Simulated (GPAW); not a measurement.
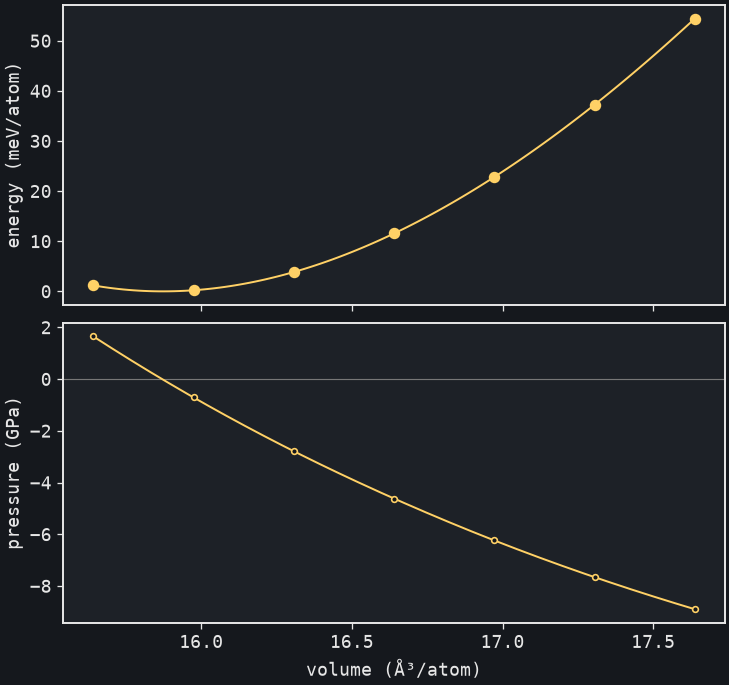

**Figure.** Energy and pressure against volume for Al₃Au, space group I4/mmm (No. 139).

A third-order Birch–Murnaghan fit gives V0 = 15.87 Å³/atom, B0 = 110 GPa and B′ = 5.0. The energy is 1.19 meV/atom at volume 15.64 Å³/atom and 54.44 meV/atom at 17.64 Å³/atom; the lowest computed point is at volume 15.97 Å³/atom (0.22 meV/atom), and no other minimum shows. The pressure falls from 1.65 GPa at volume 15.64 Å³/atom to −8.90 GPa at 17.64 Å³/atom, and changes sign near 15.87 Å³/atom.

Method: PAW DFT in plane waves, on a grid or in atomic orbitals, no spin polarisation; energies at scaled volumes of the given cell, shape and fractions fixed, counted from the fit's minimum, third-order Birch-Murnaghan fit (GPAW 26.7.0). Level: LDA.

- k mesh: 8×8×8
- occupations: Fermi–Dirac
- smearing width: 0.05 eV
- potentials: GPAW PAW data sets (gpaw data 1.2.1)
- wave cutoff: 600 eV
- program settings: basis pw

Cell as given: a = 4.966 Å, b = 4.966 Å, c = 4.966 Å, α = 131.86°, β = 131.86°, γ = 70.45°; 4 atoms.

Caveats: spin-orbit coupling left out, heavy elements; the atomic fractions, and in a volume scan the shape, are frozen while scaling, which makes layered, chain and framework solids too stiff.

The LDA equation of state behind this (4 atoms in its input) took 6.9 min (wall time) on one thread of Arm Neoverse V2. The host was shared with other jobs, which can slow a run.
